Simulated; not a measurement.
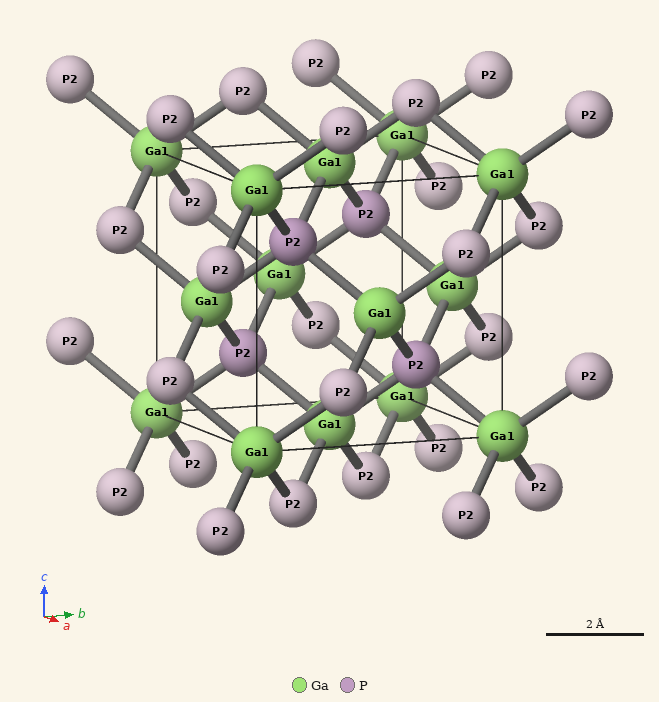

The starting structure (ball-and-stick view of the cell 4 times as large as that of the calculation, set on its symmetry axes, seen slightly off an axis; neighbours outside the cell are drawn fainter; atoms are numbered from 1 in the order of the input).

Geometry relaxation of GaP

The run: geometry relaxation of GaP (F-43m, 2 atoms in the cell). Method and program: DFT PBE, scalar-relativistic, plane waves, PAW, no spin polarisation.

The structure derives from an entry of the Crystallography Open Database. It belongs to a series of runs on one base structure; here: relaxed at -1 GPa. Figures and captions count atoms from 1; the log counts them from 0 in places.

## The program's output
```
Engine: dft, aarch64-unknown-linux-gnu
Pseudopotentials: kind: paw
Pseudopotential: Ga, paw, valence charge 13, recommended cutoff 420 eV (normal), Ga.paw
Pseudopotential: P, paw, valence charge 5, recommended cutoff 420 eV (normal), P.paw
Functional definition: PBE
  parameter kappa = 0.804
  parameter beta = 0.06672455060314922
  exchange = pbe_x(kappa = kappa, mu = beta*pi^2/3)
  correlation = pbe_c(beta = beta)
Crystal: 2 atoms, lattice volume = 41.732 Å³
Basis set: ecut = 420 eV, 869 PW (Γ), exchange–correlation on 54×54×54 points (8 copies of the dense FFT grid, shifted against one another)
Bands: 13, of which v1, the nominal top of the filled ones, is band 9 counted from 1 (8 counted from 0)
Symmetry: 24 space group operations
Space group: F-43m (ITA 216), of the structure as read, at distance tolerance 3.5e-5 Å
k-points: 29 of 512 (time reversal used)
Non-local potential: Ga, projectors of the file, l = 0: 2, l = 1: 2, l = 2: 3, l = 3: 1
Non-local potential: P, projectors of the file, l = 0: 2, l = 1: 2, l = 2: 2
PAW form: soft (Blöchl's): semilocal exchange-correlation on the pseudo side does not see the compensation charge
PAW one-centre angular grid: Ga, 590 points (default); XC on 64 Gauss nodes
PAW one-centre angular grid: P, 110 points (default); XC on 64 Gauss nodes
Initial density: superposition of atomic densities (neutral atoms: chi_scale 0, normalization atom), corrected by the library's trained network
Initial wavefunctions: pseudopotential atomic-orbital guess
Functional: x = pbe(κ = 0.804, μ = 0.2195149727645171), c = pbe(β = 0.06672455060314922)
SCF iter   1: F=—  HF=-4539.558281 eV  |F-HF|=—  |Δ(HF+E_count)|=         —  Δρ=1.57e-3  dr2=1.43e-3  ethr=1.77e-3  ⟨swp⟩=5.0  Hψ=1992  notcnv=0  defer=50
preconditioner: auto → none  [insulator: Δε(μ)=1.573 eV  Ē_g=15.383 eV  n_scr=14 (ndim 8)  ℏωp=24.4 eV  f_vac=0.017  ε∞_Penn≈3.5]
SCF iter   2: F=—  HF=-4539.557508 eV  |F-HF|=—  |Δ(HF+E_count)|=   7.73e-4  Δρ=1.19e-3  dr2=4.36e-4  ethr=7.95e-6  ⟨swp⟩=2.8  Hψ=980  notcnv=0  defer=56
SCF iter   3: F=—  HF=-4539.557336 eV  |F-HF|=—  |Δ(HF+E_count)|=   1.72e-4  Δρ=3.66e-4  dr2=5.28e-5  ethr=2.42e-6  ⟨swp⟩=2.0  Hψ=703  notcnv=0  defer=51
SCF iter   4: F=—  HF=-4539.557389 eV  |F-HF|=—  |Δ(HF+E_count)|=   5.35e-5  Δρ=1.11e-4  dr2=3.86e-6  ethr=2.93e-7  ⟨swp⟩=2.9  Hψ=686  notcnv=0  defer=49
SCF iter   5: F=—  HF=-4539.557392 eV  |F-HF|=—  |Δ(HF+E_count)|=   2.89e-6  Δρ=3.02e-5  dr2=3.80e-7  ethr=2.15e-8  ⟨swp⟩=2.0  Hψ=636  notcnv=0  defer=50
SCF iter   6: F=-4539.557393 eV  HF=-4539.557393 eV  |F-HF|=2.40e-8  |Δ(HF+E_count)|=   4.05e-7  Δρ=9.67e-6  dr2=2.39e-8  ethr=5.56e-10  ⟨swp⟩=9.1  Hψ=2417  notcnv=0
SCF 1 converged in 6 iterations: F = -4539.557393 eV  dr2 = 2.39e-8
  greatest PAW one-centre occupation: 0.994 electrons in one spin orbital (limit 2), on the Ga atom at site 0 (counted from 0), in its partial waves of l = 2
relax step   1: F+E_penalty+E_count = -4539.55739267 eV  Δ(F+E_penalty+E_count) = +0.000e0 eV  max|allowed force component| = 2.591e-16 eV/Å  Δτ_max = 0.0000 Å  P = -0.000 GPa  Ω = 41.732 Å³  (6 SCF iters, dr2 threshold 1.00e-7 eV, accepted)
Crystal: 2 atoms, lattice volume = 42.114 Å³
Initial density: handed on by an earlier stage of this run
Initial wavefunctions: those handed on with the density
iter 1 solved again at ethr=6.35e-7 eV; its pass at ethr=3.10e-3 eV (dr2=1.14e-4 eV) is discarded
SCF iter   1: F=—  HF=-4539.556492 eV  |F-HF|=—  |Δ(HF+E_count)|=         —  Δρ=4.39e-4  dr2=1.19e-4  ethr=6.35e-7  ⟨swp⟩=2.5  Hψ=2255  notcnv=0  defer=52
preconditioner: auto → none  [insulator: Δε(μ)=1.503 eV  Ē_g=15.339 eV  n_scr=14 (ndim 8)  ℏωp=24.3 eV  f_vac=0.012  ε∞_Penn≈3.5]
SCF iter   2: F=—  HF=-4539.556472 eV  |F-HF|=—  |Δ(HF+E_count)|=   2.05e-5  Δρ=1.79e-4  dr2=1.41e-5  ethr=6.35e-7  ⟨swp⟩=2.0  Hψ=480  notcnv=0  defer=52
SCF iter   3: F=—  HF=-4539.556474 eV  |F-HF|=—  |Δ(HF+E_count)|=   1.87e-6  Δρ=7.08e-5  dr2=2.08e-6  ethr=7.81e-8  ⟨swp⟩=3.0  Hψ=672  notcnv=0  defer=52
SCF iter   4: F=-4539.556474 eV  HF=-4539.556474 eV  |F-HF|=1.13e-7  |Δ(HF+E_count)|=   3.24e-7  Δρ=1.86e-5  dr2=9.56e-8  ethr=1.11e-9  ⟨swp⟩=7.8  Hψ=2657  notcnv=0
SCF 2 converged in 4 iterations: F = -4539.556474 eV  dr2 = 9.56e-8
relax step   2: F+E_penalty+E_count = -4539.55647407 eV  Δ(F+E_penalty+E_count) = +9.186e-4 eV  max|allowed force component| = 5.204e-17 eV/Å  Δτ_max = 0.0000 Å  P = -0.688 GPa  Ω = 42.114 Å³  energy of the carried Pulay correction = -9.164e-5 eV  (4 SCF iters, dr2 threshold 2.00e-7 eV, accepted)
Crystal: 2 atoms, lattice volume = 42.290 Å³
iter 1 solved again at ethr=1.32e-7 eV; its pass at ethr=3.10e-3 eV (dr2=2.38e-5 eV) is discarded
SCF iter   1: F=—  HF=-4539.555514 eV  |F-HF|=—  |Δ(HF+E_count)|=         —  Δρ=2.01e-4  dr2=2.49e-5  ethr=1.32e-7  ⟨swp⟩=2.0  Hψ=2228  notcnv=0  defer=35
preconditioner: auto → none  [insulator: Δε(μ)=1.470 eV  Ē_g=15.321 eV  n_scr=14 (ndim 8)  ℏωp=24.2 eV  f_vac=0.011  ε∞_Penn≈3.5]
SCF iter   2: F=—  HF=-4539.555510 eV  |F-HF|=—  |Δ(HF+E_count)|=   4.03e-6  Δρ=8.49e-5  dr2=3.07e-6  ethr=1.32e-7  ⟨swp⟩=2.0  Hψ=478  notcnv=0  defer=36
SCF iter   3: F=—  HF=-4539.555510 eV  |F-HF|=—  |Δ(HF+E_count)|=   6.43e-7  Δρ=2.88e-5  dr2=3.81e-7  ethr=1.70e-8  ⟨swp⟩=2.8  Hψ=533  notcnv=0  defer=36
SCF iter   4: F=-4539.555510 eV  HF=-4539.555510 eV  |F-HF|=3.02e-8  |Δ(HF+E_count)|=   1.23e-7  Δρ=8.47e-6  dr2=2.06e-8  ethr=1.11e-9  ⟨swp⟩=8.3  Hψ=2356  notcnv=0
SCF 3 converged in 4 iterations: F = -4539.555510 eV  dr2 = 2.06e-8
relax step   3: F+E_penalty+E_count = -4539.55551033 eV  Δ(F+E_penalty+E_count) = +9.637e-4 eV  max|allowed force component| = 4.163e-17 eV/Å  Δτ_max = 0.0000 Å  P = -0.992 GPa  Ω = 42.290 Å³  energy of the carried Pulay correction = -1.335e-4 eV  (4 SCF iters, dr2 threshold 2.00e-7 eV, accepted)
Initial wavefunctions: pseudopotential atomic-orbital guess (no wavefunctions were taken with the density)
iter 1 solved again at ethr=9.39e-7 eV; its pass at ethr=3.10e-3 eV (dr2=1.69e-4 eV) is discarded
SCF iter   1: F=—  HF=-4539.554232 eV  |F-HF|=—  |Δ(HF+E_count)|=         —  Δρ=4.02e-4  dr2=1.54e-6  ethr=9.39e-7  ⟨swp⟩=2.9  Hψ=2958  notcnv=0  defer=54
preconditioner: auto → none  [insulator: Δε(μ)=1.471 eV  Ē_g=15.321 eV  n_scr=14 (ndim 8)  ℏωp=24.2 eV  f_vac=0.011  ε∞_Penn≈3.5]
SCF iter   2: F=—  HF=-4539.555299 eV  |F-HF|=—  |Δ(HF+E_count)|=   1.07e-3  Δρ=2.01e-4  dr2=4.42e-7  ethr=8.58e-9  ⟨swp⟩=2.2  Hψ=662  notcnv=0  defer=46
SCF iter   3: F=—  HF=-4539.555631 eV  |F-HF|=—  |Δ(HF+E_count)|=   3.32e-4  Δρ=4.77e-5  dr2=8.65e-8  ethr=2.45e-9  ⟨swp⟩=2.6  Hψ=645  notcnv=0  defer=48
SCF iter   4: F=—  HF=-4539.555650 eV  |F-HF|=—  |Δ(HF+E_count)|=   1.87e-5  Δρ=4.69e-6  dr2=1.78e-9  ethr=4.80e-10  ⟨swp⟩=2.0  Hψ=637  notcnv=0  defer=48
SCF iter   5: F=—  HF=-4539.555650 eV  |F-HF|=—  |Δ(HF+E_count)|=   1.26e-7  Δρ=7.61e-7  dr2=1.39e-10  ethr=9.91e-12  ⟨swp⟩=2.0  Hψ=631  notcnv=0  defer=48
SCF iter   6: F=—  HF=-4539.555650 eV  |F-HF|=—  |Δ(HF+E_count)|=   2.38e-9  Δρ=2.92e-7  dr2=2.50e-11  ethr=1.00e-12  ⟨swp⟩=2.0  Hψ=632  notcnv=0  defer=48
SCF iter   7: F=-4539.555650 eV  HF=-4539.555650 eV  |F-HF|=1.82e-12  |Δ(HF+E_count)|=  2.96e-10  Δρ=2.46e-8  dr2=4.38e-13  ethr=1.00e-12  ⟨swp⟩=10.3  Hψ=2796  notcnv=0
SCF 4 converged in 7 iterations: F = -4539.555650 eV  dr2 = 4.38e-13
relax step   4: F+E_penalty+E_count = -4539.55564991 eV  Δ(F+E_penalty+E_count) = -1.396e-4 eV  max|allowed force component| = 8.789e-17 eV/Å  Δτ_max = 0.0000 Å  P = -0.991 GPa  Ω = 42.290 Å³  stress off target by 8.90e-3 GPa  SCF on the basis re-selected at this cell (its energy is not comparable with the rows above)  (7 SCF iters)
```

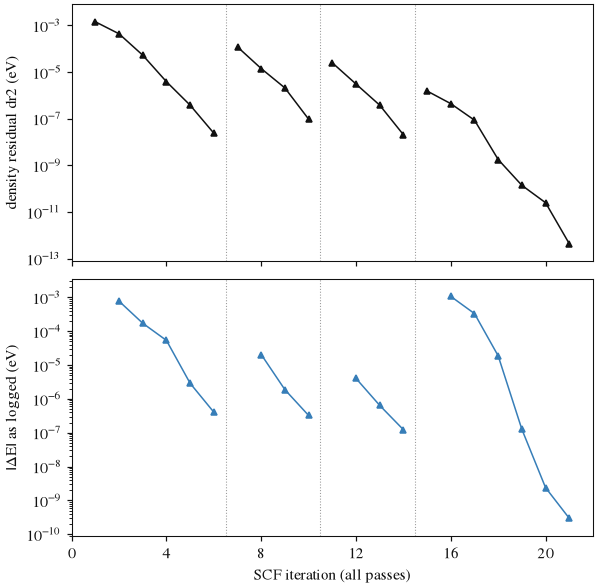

Convergence of the self-consistent field: density residual dr2 and size of the energy change against the SCF iteration. The dotted lines part the SCF passes of the relaxation: geometry steps, rejected trials and re-solves on a re-selected basis. The passes take 6, 4, 4 and 7 iterations.

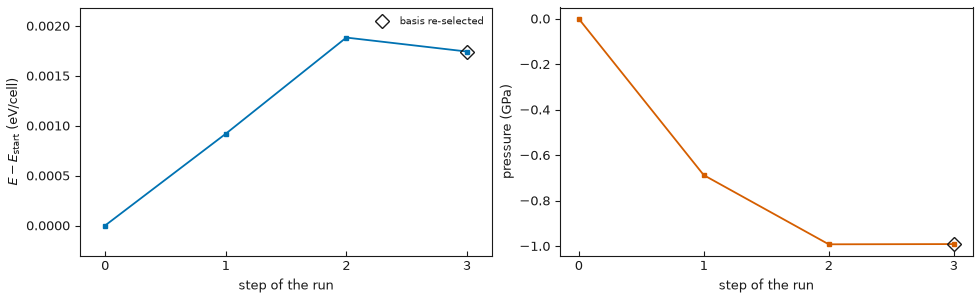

Progress of the relaxation, step by step (the first geometry is step 0 here and step 1 in the log). The atoms keep their places relative to the cell (all moves are under 0.005 Å). Cell: a = b = c 5.506 → 5.531 Å (+0.4 %). Volume +1.3 %. Among the contacts that change: Ga1–P2 2.384 → 2.395 Å. The space group stays F-43m (No. 216). After 2 geometry steps the energy has risen by 1.9 meV per cell of the calculation. With the target pressure of -1 GPa, the enthalpy E + pV changes by −1.6 meV per cell of the calculation. All forces vanish by symmetry, so only the cell relaxes. The pressure goes from 0.00 to −0.99 GPa. A last SCF at the same geometry on a re-selected plane-wave basis shifts the energy by −0.1 meV per cell of the calculation. (Atoms are counted from 1 in the order of the input.)

```
basis re-selected at this cell: Δ(F+E_penalty+E_count) = -1.396e-4 eV, ΔP = +0.001 GPa vs the last step (what re-selecting the basis moved, of the pressure what is left beyond the Pulay correction that the steps carried, after the strain that the cell walked since its last selection, with what the two solves' SCF thresholds leave and, on support functions, any second-order correction that the steps lacked; it is no measure of the basis error at this ecutwfc). This SCF's stress stands 8.90e-3 GPa from its target on what of the cell is left free (relax.cell.stress_tol is 2.00e-2 GPa) and its largest allowed force component is 8.79e-17 eV/Å (relax.f_tol is 1.00e-3 eV/Å): within both
SCF converged after 7 iterations
Free energy (F): -4539.555650 eV
Harris-Foulkes:  -4539.555650 eV  (|F-HF|=1.82e-12)
Internal energy: -4539.555650 eV  (E = F + TS)
E sigma→0 (E₀):  -4539.555650 eV
Fermi energy:    6.545703 eV
--- Per-component energies (eV) ---
  E_band       = -66.160749
  E_kinetic    = 184.976904
  E_local      = -2229.626080  (includes V_loc(G=0)·N_el)
  E_nonlocal   = 458.826182
  E_hartree    = 1028.659744
  E_xc         = -130.099280
  E_vxc        = -118.129216  (∫ρ·V_xc dr)
  E_paw        = -2558.638307  (= ΣΔE_a)
  E_vpaw       = -419.527936  (= ΣTr[D̂ρ^β])
  E_aug_tail   = -0.000107  (compensation charges beyond the density's cutoff)
  E_ewald      = -1293.654706
  E_smearing   = -0.000000  (= −TS)
  E_closure    = -0.000000  (closes the sum)
  Σ components = -4539.555650   (vs F -4539.555650, Δ=0.00e0)
--- Forces (eV/Å), atoms counted from 1 ---
  atom   1  Ga    -0.00000000    -0.00000000     0.00000000
  atom   2  P      0.00000000     0.00000000    -0.00000000
  max |Σ_I F_I| component: 1.57e-16 eV/Å
--- Stress (GPa, compression-positive) ---
       -0.991096      -0.000000      -0.000000
       -0.000000      -0.991096       0.000000
       -0.000000       0.000000      -0.991096
  P = ⅓ Tr σ = -0.9911 GPa (-9.911 kbar)
--- Band table (eV; the first three rows and the last of 29) ---
  k-point 0: bands = ["-7.9197", "-7.9197", "-7.9197", "-7.8328", "-7.8328", "-5.6260", "6.5457", "6.5457", "6.5457", "8.0161", "10.4396", "10.4396", "10.4396"]
  k-point 1: bands = ["-7.9308", "-7.9156", "-7.9156", "-7.8328", "-7.8328", "-5.4351", "4.9206", "6.3317", "6.3317", "8.7538", "10.7698", "10.7698", "10.9223"]
  k-point 2: bands = ["-7.9560", "-7.9068", "-7.9068", "-7.8316", "-7.8316", "-4.8948", "2.7630", "5.9237", "5.9237", "8.5497", "11.2614", "11.2614", "12.6724"]
  k-point 28: bands = ["-8.0045", "-7.8863", "-7.8675", "-7.8456", "-7.8251", "-2.7815", "0.1815", "3.1730", "3.3315", "11.2163", "11.2363", "12.5176", "12.6974"]
--- Relaxed structure (3 steps of the walk, 3 accepted, 1 SCFs on fresh bases) ---
  F+E_penalty+E_count = -4539.55564991 eV   max|allowed force component| = 8.789e-17 eV/Å   (the final SCF, on the basis selected at the relaxed cell)
  cell:  # Å, volume = 42.2898 Å³
    - [-5.452048075198281e-33, 2.7652553779737516, 2.7652553779737516]
    - [2.7652553779737516, 2.3693479952964492e-33, 2.7652553779737516]
    - [2.7652553779737516, 2.7652553779737516, 4.5858348296060313e-33]
  atoms:
    - { symbol: Ga, position: [8.249044409075503e-34, -8.948610012672012e-34, -7.782667340011163e-34] }
    - { symbol: P, position: [0.7500000000000001, 0.7500000000000001, 0.7500000000000001] }
```

## Trajectory as extended XYZ (Å, eV, eV/Å), 4 frames, from step=1 to step=4
```
2
Lattice="0.0000 2.7530 2.7530 2.7530 0.0000 2.7530 2.7530 2.7530 0.0000" Properties=species:S:1:pos:R:3:forces:R:3 step=1 energy=-4539.55739 pressure_GPa=-0.00
Ga    0.0000    0.0000    0.0000    0.0000   0.0000   0.0000
P     4.1296    4.1296    4.1296    0.0000   0.0000   0.0000
2
Lattice="0.0000 2.7614 2.7614 2.7614 0.0000 2.7614 2.7614 2.7614 0.0000" Properties=species:S:1:pos:R:3:forces:R:3 step=2 energy=-4539.55647 pressure_GPa=-0.69
Ga    0.0000    0.0000    0.0000    0.0000   0.0000   0.0000
P     4.1421    4.1421    4.1421    0.0000   0.0000   0.0000
2
Lattice="0.0000 2.7653 2.7653 2.7653 0.0000 2.7653 2.7653 2.7653 0.0000" Properties=species:S:1:pos:R:3:forces:R:3 step=3 energy=-4539.55551 pressure_GPa=-0.99
Ga    0.0000    0.0000    0.0000    0.0000   0.0000   0.0000
P     4.1479    4.1479    4.1479    0.0000   0.0000   0.0000
2
Lattice="0.0000 2.7653 2.7653 2.7653 0.0000 2.7653 2.7653 2.7653 0.0000" Properties=species:S:1:pos:R:3:forces:R:3 step=4 energy=-4539.55565 pressure_GPa=-0.99
Ga    0.0000    0.0000    0.0000    0.0000   0.0000   0.0000
P     4.1479    4.1479    4.1479    0.0000   0.0000   0.0000
```

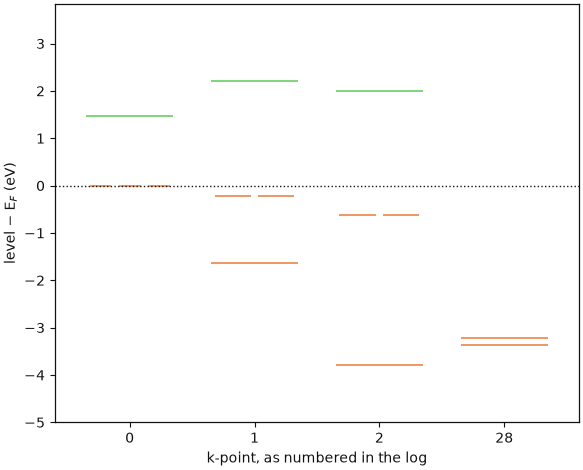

Kohn–Sham levels near the Fermi level (dotted) at the few k-points that the log prints; levels within 0.02 eV of each other stand side by side. Among these points the highest filled and lowest empty levels are 1.47 eV apart, which is the gap on the mesh.

This output came from the following input.

## The input
```yaml
crystal:
  lattice:
    - [0.0, 2.7530369339, 2.7530369339]
    - [2.7530369339, 0.0, 2.7530369339]
    - [2.7530369339, 2.7530369339, 0.0]
  atoms:
    - { symbol: Ga, position: [0.0, 0.0, 0.0] }
    - { symbol: P, position: [0.75, 0.75, 0.75] }
basis:
  ecutwfc: 420
kpoints:
  mp_grid: { grid: [8, 8, 8] }
hamiltonian:
  xc: pbe
scf:
  occupations: { method: fixed }
output:
  forces: true
  stress: true
  eigenvalues: true
relax:
  adjacent_minimum: "off"
  f_tol: 0.001
  max_steps: 60
  cell: { stress_tol: 0.02, p_target: -1.0 }
```

Run as:
```bash
dft run input.yaml --threads 1 --pin off --max-ram 3072MiB --backend cpu --events-out ev --progress --plain --runs-dir out
```

## Results in brief

- outcome: converged
- space group (tolerance 0.01 Å): F-43m (216)
- electrons treated: 18
- free energy: −4539.5556 eV
- Fermi energy: 6.546 eV
- gap on the k-point mesh: 1.47 eV
- pressure: −0.99 GPa
- final volume: 42.29 Å³
- largest force (length of the vector) at the end: under 0.001 eV/Å
- final cell: a = 3.911 Å, b = 3.911 Å, c = 3.911 Å, α = 60.00°, β = 60.00°, γ = 60.00°
- hardware: 1 thread of Arm Neoverse V2, 112 GiB of memory available, shared host
- wall time: 7.2 s
- peak memory: 0.3 GiB
